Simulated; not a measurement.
**Ca: density, localisation and related maps**

```xyz
2
Lattice="0.0550 -3.5023 3.5023 0.0000 3.2232 3.2232 -3.4892 0.0275 -0.0275" Properties=species:S:1:pos:R:3 pbc="T T T"
Ca    0.0000    0.0000    0.0000
Ca    0.0275   -0.1395    3.3628
```

Space group C2/m; a structure from a database of computed crystals, not necessarily the ambient phase; changed on purpose from its base cell (strained and moved within a subgroup).

These are results of DFT PBEsol, scalar-relativistic, plane waves, PAW, not measurements.

Core electrons are frozen (PAW), and the valence fields are smoothed inside the atomic spheres.

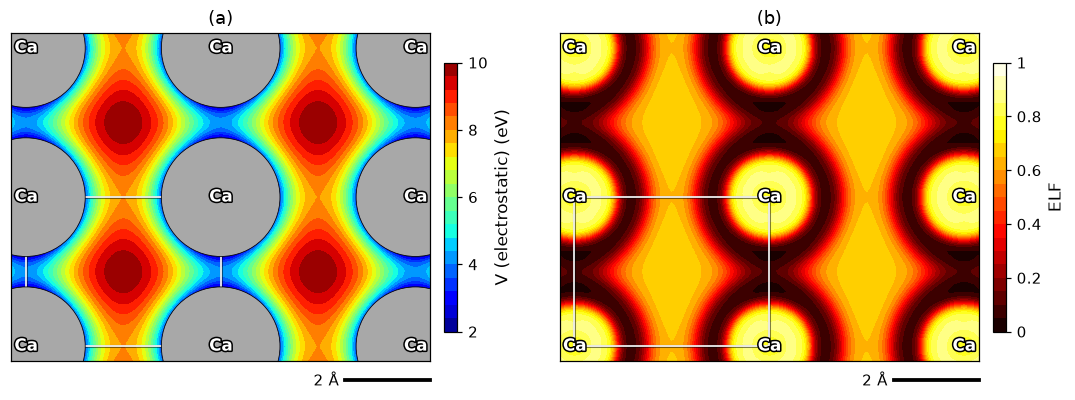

Figure 1. (a) electrostatic potential (local pseudopotential plus Hartree) felt by an electron; (b) ELF on the (100) plane of the conventional cell. Grey discs cover the atomic cores in the potential map.

Question: What do the fields say about this system?

Answer: The plane passes through Ca nuclei.
Ca–Ca (3.49 Å): the ELF is about 0.10 at the midpoint: no localised pair shows between them.
The features right at Ca lie inside the PAW spheres, where the map follows smoothed inner orbitals and isn't to be read closely.
Outside the cores the potential energy rises away from the atoms and is highest about 2.8 Å from the nearest atoms; its zero is arbitrary.

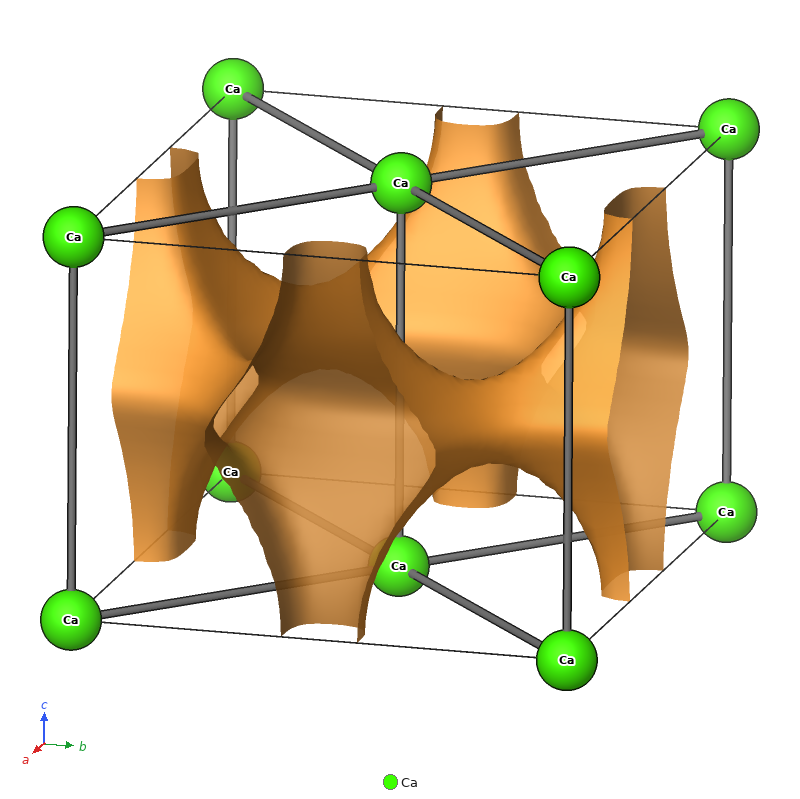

Figure 2. Isosurface of the electron localisation function at 0.55 (orange), seen slightly off an axis. Core shells and regions of very low density are left out. Sticks mark near contacts.

Question: Describe the localisation domains.

Answer: The surface consists of one network that runs through the whole crystal, counted in one cell of 2 atoms. Any copies at cell faces, edges or corners count once. There are no localised bonds or lone pairs at this value. Profiles from the grid: Ca–Ca (3.37 Å): the ELF is about 0.10 at the midpoint; no shared electron pair shows on this line.

Question: Does the calculation make it a metal, or give it a gap?

Answer: It has no gap at the Fermi level in this calculation.

Time and hardware: the PBEsol single point behind this needed 18 s of wall time on one thread (processor not recorded). Launch command: `dft run input.yaml --threads 1 --pin off --max-ram 1331MiB --backend cpu --events-out ev --progress --plain --runs-dir out`. The program was a development build.
